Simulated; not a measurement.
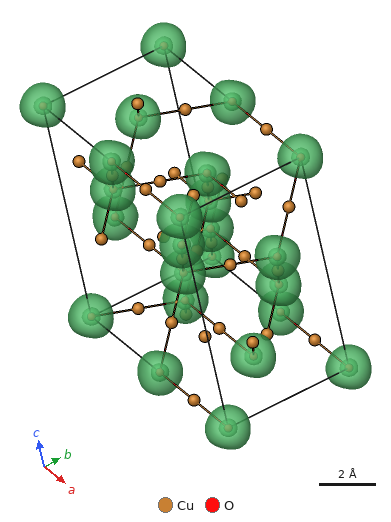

Cu2O. Isosurface of the electron localisation function at 0.65 (green), seen slightly off an axis. Only the valence region is drawn (cores and ρ < 0.01 e/Å³ removed). Sticks mark near contacts.

Space group Pn-3m; a cell that goes back to a database of computed crystals (as listed there, or changed since), not necessarily the ambient phase; computed without spin polarisation.

The calculation used DFT r2SCAN, scalar-relativistic, plane waves, PAW.

In a PAW calculation such maps are meaningful between the atoms, not at the nuclei.

### What do the ELF domains correspond to?

At this value the surface marks out 14 regions wrapped around O (the valence shell of each), counted in one cell of 42 atoms. Any copies at cell faces, edges or corners count once. Along the contacts the grid gives the following. Cu–O (1.84 Å): the ELF peaks at about 0.85 in the valence shell of O, 0.6 Å from its nucleus, and is about 0.25 at the midpoint; no shared electron pair shows on this line.

### Metal or insulator at this level of theory?

It is gapped, with a Kohn–Sham gap of 1.3 eV at the computed k-points (the band edges may lie off the mesh, which would make the gap smaller).

Timing: the r2SCAN single point behind this (42 atoms in its input) took 11 s of wall time on 8 threads of Intel Xeon 6975P-C (Granite Rapids), with a peak memory of 2.9 GiB. Command: `dft run input.yaml --threads 8 --pin off --max-ram 20480MiB --backend cpu --events-out ev --progress --plain --runs-dir out`. The host was shared with other jobs. The program was a development build.
